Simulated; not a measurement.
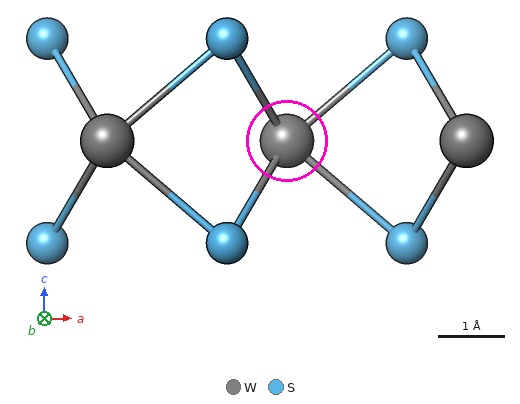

Perfect WS2. Style: ball-and-stick. Shown: the atoms within 4.6 Å of one point, in a slice 4.2 Å thick across the line of sight, along the b axis.

Method: DFT PBE, scalar-relativistic, plane waves, PAW. Settings: plane-wave cutoff 420 eV; k-point mesh 2 × 2 × 2; occupations gaussian; smearing width 0.01 eV; mesh shifted by (0.5, 0.5, 0.5); collinear spin. The cell is small and the k-mesh coarse, so the numbers are rough. The axes drawn are those of the host's conventional cell.

A tungsten atom is replaced by tantalum at the ringed place, in charge state 0. The supercell has 48 sites, and the atoms are relaxed at the host's cell.

How do the neighbours respond?

In the host the W atom has 6 S at 2.42 Å; the Ta atom ends with 6 S at 2.45 Å. Of the host's atoms, a sulfur atom moves furthest from its site, by 0.04 Å. The cell's net moment is 1.00 μB. Relaxing the atoms from the host's sites lowers the energy by 0.08 eV. At a tolerance of 0.02 Å the relaxed supercell has space group R3m.

The relaxed defect, seen from the same direction:

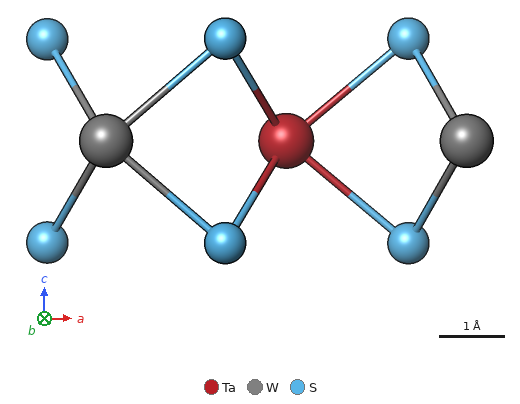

Wall times with 48 atoms in the input, where recorded: PBE single point, 14 s; PBE relaxation, 3.5 min. They ran on 4 threads of Intel Xeon Platinum 8559C (Emerald Rapids). The times give a sense of scale, and aren't a controlled comparison. The machines were shared, so the times are rough. The program was a development build.
